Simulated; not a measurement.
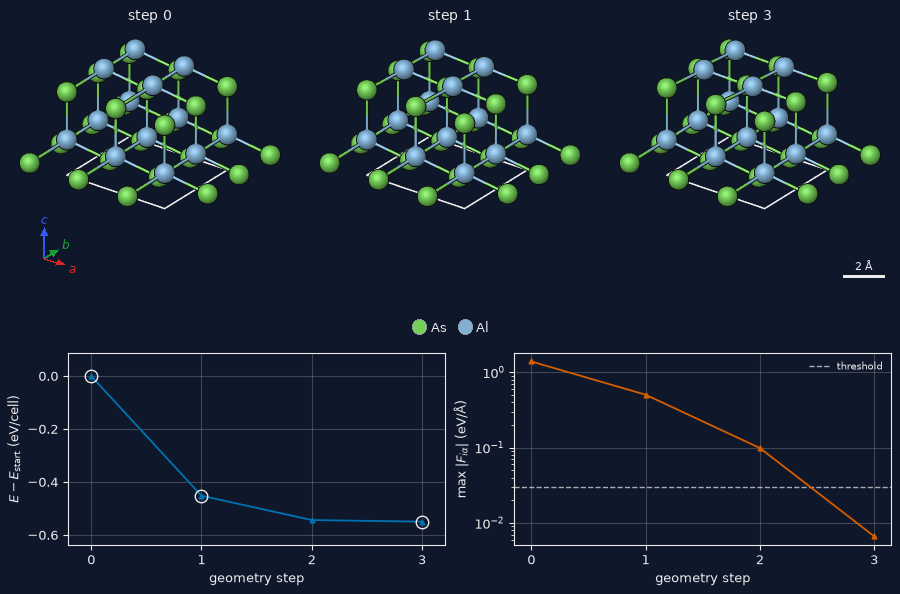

Frames of a constrained relaxation of a slab of composition AlAs (cut from the F-43m phase), marked on the history of the run. The picture is a ball-and-stick view of the cell of the calculation, outlined in the plane, without the vacuum (origin shifted), seen slightly off an axis.

Case: clean slab, lower planes held. The slab is the (1 1 1) face of AlAs. 8 atoms are held fixed.

Level of theory: DFT PBE+D3(BJ), scalar-relativistic, plane waves, PAW.

Input file:
```yaml
crystal:
  lattice:
    - [8.0103882425, 0.0, 0.0]
    - [-4.0051941213, 6.9371997122, 0.0]
    - [0.0, 0.0, 20.0877841325]
  atoms:
    - { symbol: As, position: [0.5, 0.0, 0.3982519897] }
    - { symbol: As, position: [0.5, 0.5, 0.3982519897] }
    - { symbol: As, position: [0.0, 0.0, 0.3982519897] }
    - { symbol: As, position: [0.0, 0.5, 0.3982519897] }
    - { symbol: Al, position: [0.1666666667, 0.8333333333, 0.4389511938] }
    - { symbol: Al, position: [0.1666666667, 0.3333333333, 0.4389511938] }
    - { symbol: Al, position: [0.6666666667, 0.8333333333, 0.4389511938] }
    - { symbol: Al, position: [0.6666666667, 0.3333333333, 0.4389511938] }
    - { symbol: As, position: [0.6666666667, 0.8333333333, 0.5610488062] }
    - { symbol: As, position: [0.6666666667, 0.3333333333, 0.5610488062] }
    - { symbol: As, position: [0.1666666667, 0.8333333333, 0.5610488062] }
    - { symbol: As, position: [0.1666666667, 0.3333333333, 0.5610488062] }
    - { symbol: Al, position: [0.3333333333, 0.6666666667, 0.6017480103] }
    - { symbol: Al, position: [0.3333333333, 0.1666666667, 0.6017480103] }
    - { symbol: Al, position: [0.8333333333, 0.6666666667, 0.6017480103] }
    - { symbol: Al, position: [0.8333333333, 0.1666666667, 0.6017480103] }
basis:
  ecutwfc: 420
kpoints:
  mp_grid: { grid: [2, 2, 1] }
hamiltonian:
  xc: pbe
  dispersion: d3bj
scf:
  occupations: { method: gaussian, width: 0.05 }
output:
  forces: true
  eigenvalues: true
  write_density: true
  write_potential: true
  elf: true
  volumetric_format: npy
relax:
  adjacent_minimum: "off"
  f_tol: 0.03
  max_steps: 70
  constraints: [{ sites: [0, 1, 2, 3, 4, 5, 6, 7] }]
efield:
  axis: 3
  dipole_correction: true
  ramp_width: 0.04
```

Run as
```bash
dft run input.yaml --threads 4 --pin off --max-ram 12288MiB --backend cpu --events-out ev --progress --plain --runs-dir out
```

Question: Describe the path.

Answer: The largest moves, 0.20 Å, are those of As9, As10, As11 and As12. As9 goes along the normal (+c). Largest moves by element: As 0.20 Å, Al 0.05 Å. The cell doesn't change. Among the contacts that change: Al5–As11 2.453 → 2.656 Å, As10–Al14 2.453 → 2.380 Å. Among the angles between lasting bonds that change: Al8–As10–Al14 109.5° → 103.7°, Al14–As10–Al15 109.5° → 114.6°, As9–Al13–As11 109.5° → 114.6°. Over 3 geometry steps the energy falls by 0.550 eV per cell of the calculation. Largest force component left free by the constraints: 1.4 eV/Å at the start, 0.0067 eV/Å at the end. From step 0 to 1: As atoms move most (0.10 Å), energy −0.452 eV per cell of the calculation. From step 1 to 3: As atoms move most (0.10 Å), energy −97.9 meV per cell of the calculation.

| step | E − E(0), meV/atom | largest force component, eV/Å |
| --- | --- | --- |
| 0 | 0.00 | 1.3926 |
| 1 | -28.23 | 0.5047 |
| 2 | -33.96 | 0.0989 |
| 3 | -34.35 | 0.0067 |

A run of the PBE+D3(BJ) relaxation behind this (16 atoms in its input) took 18 s on 4 threads of Arm Neoverse V1, with a peak memory of 1.4 GiB. The host was shared, so the time is rough. The program was a development build.
